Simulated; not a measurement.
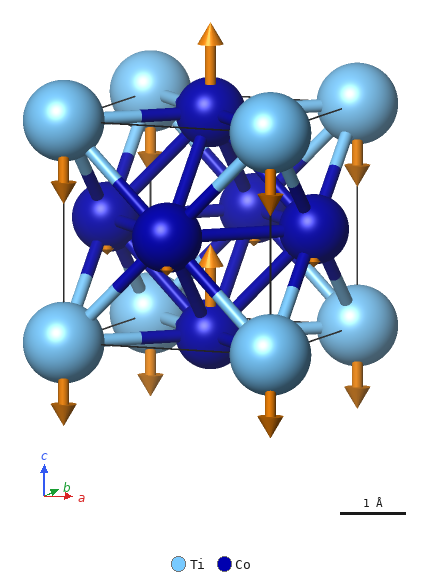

One vibrational mode of crystalline TiCo$_{3}$ at the zone centre. Displacements are drawn as orange arrows; their common scale and sign are arbitrary. Style: ball-and-stick. Shown: the cell of the calculation, slightly off an axis.

The calculation used DFT LDA, scalar-relativistic, plane waves, PAW.

The input:
```yaml
crystal:
  lattice:
    - [3.4942213277, 0.0, 0.0]
    - [0.0, 3.4942213277, 0.0]
    - [0.0, 0.0, 3.4942213277]
  atoms:
    - { symbol: Ti, position: [0.0, 0.0, 0.0] }
    - { symbol: Co, position: [0.0, 0.5, 0.5] }
    - { symbol: Co, position: [0.5, 0.0, 0.5] }
    - { symbol: Co, position: [0.5, 0.5, 0.0] }
basis:
  ecutwfc: 420
kpoints:
  mp_grid: { grid: [12, 12, 12] }
hamiltonian:
  xc: lda
scf:
  occupations: { method: fermi_dirac, width: 0.15 }
output:
  eigenvalues: true
phonons:
  method: dfpt
  eigenvectors: true
  qmesh: [4, 4, 4]
  temperatures: { t_max: 1000, t_step: 100 }
  qpath:
    path:
      - [[0.0, 0.0, 0.0], [0.0, 0.5, 0.0], [0.5, 0.5, 0.0], [0.0, 0.0, 0.0], [0.5, 0.5, 0.5], [0.0, 0.5, 0.0]]
      - [[0.5, 0.5, 0.5], [0.5, 0.5, 0.0]]
    npoints: 8
```

Launched with:
```bash
dft run input.yaml --threads 4 --pin off --max-ram 12288MiB --backend cpu --events-out ev --progress --plain --runs-dir out
```

The frequencies depend somewhat on the k-mesh and the smearing.

Question: What mode is this, and where does it lie in the spectrum?

Answer: This is the T₁u mode (triply degenerate; one member of the set is drawn) at 205 cm⁻¹, the lowest optical level, infrared-active by symmetry. All motion is along c; the kinetic energy is shared as Co 66 %, Ti 34 %. In this calculation the crystal has no gap, so free carriers would screen its infrared response.

Limits of the set-up: an element that often carries a moment was run without spin polarisation.

Cost: the LDA phonon run behind this took 59 min of wall time on 4 threads of Intel Xeon at 2.5 GHz (Skylake/Cascade Lake), with a peak memory of 7.4 GiB. The host was shared, and the program was a development build.
